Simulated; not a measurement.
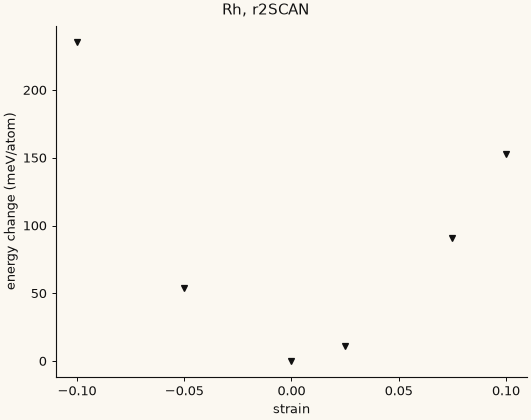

The picture above shows the energy change against strain for Rh, space group Fm-3m (No. 225).

Starting cell:
```yaml
crystal:
  lattice:
    - [0.00000, 1.89995, 1.89995]
    - [1.89995, 0.00000, 1.89995]
    - [1.89995, 1.89995, 0.00000]
  atoms:
    - { symbol: Rh, position: [0.00000, 0.00000, 0.00000] }
```

Method: homogeneous strain of a crystal along one Voigt pattern with engineering shear, fractional coordinates fixed, by plane-wave density functional theory with PAW datasets, free energies less that of the undisturbed cell, pressure positive in compression; scalar-relativistic. Level: r2SCAN, no spin polarisation.

- wave cutoff: 500 eV
- k mesh: 28×28×28
- occupations: Gaussian
- smearing width: 0.15 eV
- k shift: (0, 0, 0) (mesh steps)
- start: relaxed
- strain pattern: (0, 1, 0, 0, 0, 0) (xx yy zz yz xz xy with engineering shear)

From this curve and the settings, what does the calculation give for the tensile stress summed over the strain pattern and pressure at the same points?

The tensile stress summed over the strain pattern rises from −60.2 GPa at strain −0.100 to 31.6 GPa at 0.100, and changes sign near 0.000. The pressure falls from 40.8 GPa at strain −0.100 to −19.6 GPa at 0.100, and changes sign near 0.000.

```tsv
strain	tensile stress summed over the strain pattern (GPa)	pressure (GPa)
-0.100	-60.2	40.8
-0.050	-26.2	17.0
0.000	-0.1	0.1
0.025	10.2	-6.4
0.075	26.0	-16.1
0.100	31.6	-19.6
```

Cost: 6 of the runs behind this (r2SCAN single point) took 27 to 92 s of wall time each (median 56 s), on one thread of Intel Xeon at 2.5 GHz (Skylake/Cascade Lake). Launch command: `dft run input.yaml --threads 1 --pin off --max-ram 2560MiB --backend cpu --events-out ev --progress --plain --runs-dir out`. The hosts were shared, so the times are rough. The program was a development build.
